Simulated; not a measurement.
System: SiO₂, space group I4/mmm (No. 139).

The given structure:
```cif
data_structure
_symmetry_space_group_name_H-M 'P 1'
_symmetry_Int_Tables_number 1
_cell_length_a 6.8948
_cell_length_b 6.8948
_cell_length_c 6.8948
_cell_angle_alpha 98.406
_cell_angle_beta 98.406
_cell_angle_gamma 135.042
_cell_volume 214.00
loop_
_atom_site_label
_atom_site_type_symbol
_atom_site_fract_x
_atom_site_fract_y
_atom_site_fract_z
_atom_site_occupancy
Si1 Si 0.17692 0.17692 0.35384 1
Si2 Si 0.82308 0.17692 0.00000 1
Si3 Si 0.17692 0.82308 0.00000 1
Si4 Si 0.82308 0.82308 0.64616 1
O1 O 0.50000 0.50000 0.50000 1
O2 O 0.00000 0.50000 0.00000 1
O3 O 0.50000 0.00000 0.00000 1
O4 O 0.00000 0.00000 0.50000 1
O5 O 0.00000 0.20946 0.20946 1
O6 O 0.79054 0.00000 0.79054 1
O7 O 0.20946 0.00000 0.20946 1
O8 O 0.00000 0.79054 0.79054 1
```

Calculation: optical phonons of an insulator on the approach to the zone centre along x, y and z with the field of polar modes, imaginary frequencies are negative; plane waves with PAW datasets. Level: PBE, no spin polarisation.

| setting | value |
| --- | --- |
| wave cutoff | 420 eV |
| k mesh | 6×6×6 |
| occupations | fixed |
| pressure | 0 GPa |

Describe the result: the polar optical modes, transverse and longitudinal, for each direction of approach to the zone centre.

Imaginary modes appear, the softest at 83.6i cm⁻¹, so the structure is dynamically unstable. Along x the polar lines lie at 405.4, 410.8, 474.6, 1070.3, 1093.4, 1198.9, 1224.6 cm⁻¹; along y the polar lines lie at 405.4, 410.8, 474.6, 1070.3, 1093.4, 1198.9, 1224.6 cm⁻¹; along z the polar lines lie at 405.4, 483.1, 1070.3, 1247.6 cm⁻¹ (lines above 2 % of the strongest).

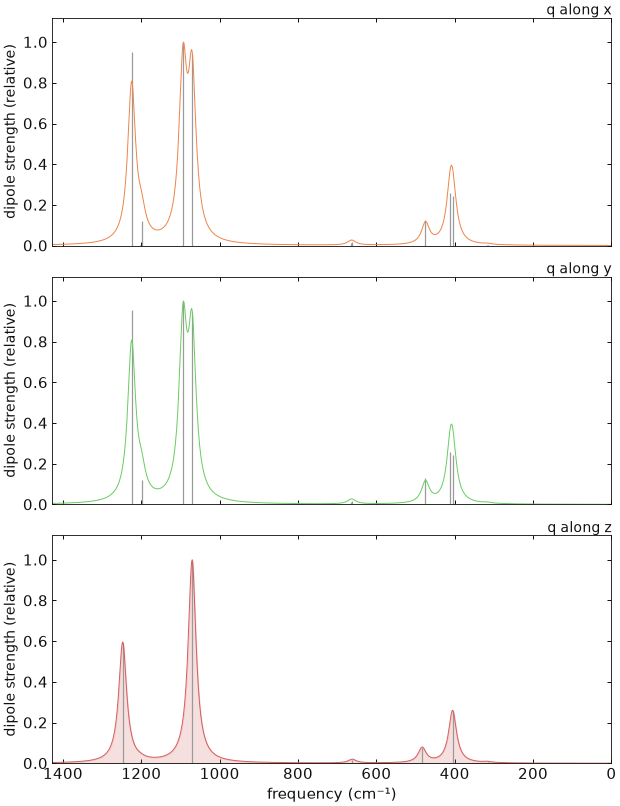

Lines are broadened by Lorentzians of 24 cm⁻¹ full width; each panel is scaled to its strongest line. Modes with imaginary frequency are left out of the spectrum.

Cost: the PBE phonon run behind this took 6.7 min (wall time) on 4 threads of Arm Neoverse V1, with a peak memory of 4 GiB. Launch command: `dft run input.yaml --threads 4 --pin off --max-ram 12288MiB --backend cpu --events-out ev --progress --plain --runs-dir out`. The host was shared with other jobs. The program was a development build.
